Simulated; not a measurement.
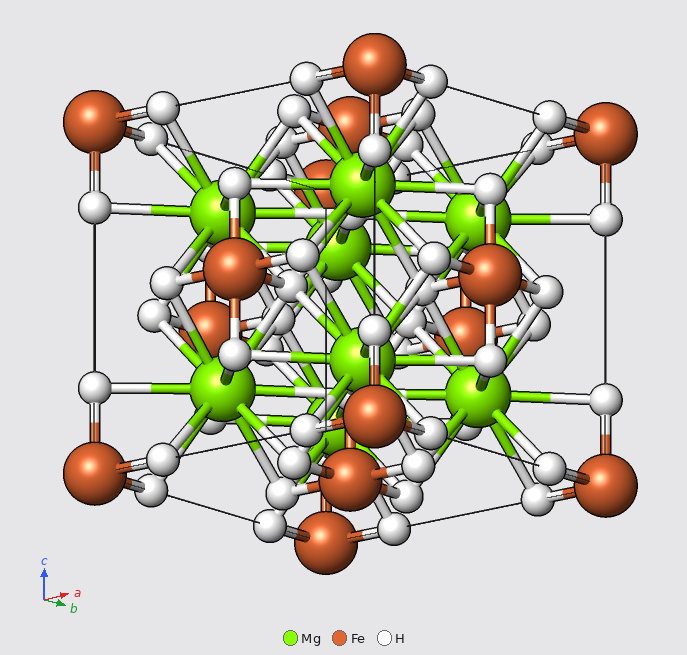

Ball-and-stick representation of a periodic structure, projected from a general direction. Lines trace the edges of the conventional unit cell.

Mg2FeH6, space group Fm-3m (No. 225), a = 6.36 Å, b = 6.36 Å, c = 6.36 Å, α = 90.00°, β = 90.00°, γ = 90.00°.

Run with an electronic-structure code, DFT r2SCAN, scalar-relativistic, plane waves, PAW and these settings: plane-wave cutoff 500 eV, k-points about 0.21 Å⁻¹ apart, Gaussian smearing of 0.02 eV, no spin polarisation (a spin-restricted run, not always the ground state).

**What is the electronic character?**

A semiconductor at this level, with a gap of 2.48 eV on the k-mesh (the true edges may lie between mesh points, so the gap can be somewhat smaller).

The structure was taken from a structure as deposited in the Crystallography Open Database. Earlier steps of the study may have refined or changed the cell and positions. A calculation with the program used it as input.

Timing: a run of the calculation behind this (9 atoms in its input, 2 SCF iterations) needed 13 s (wall time) on 2 threads of Intel Xeon at 2.5 GHz (Skylake/Cascade Lake), with a peak memory of 0.53 GiB. The host was shared, so the time is rough. The program was a development build.
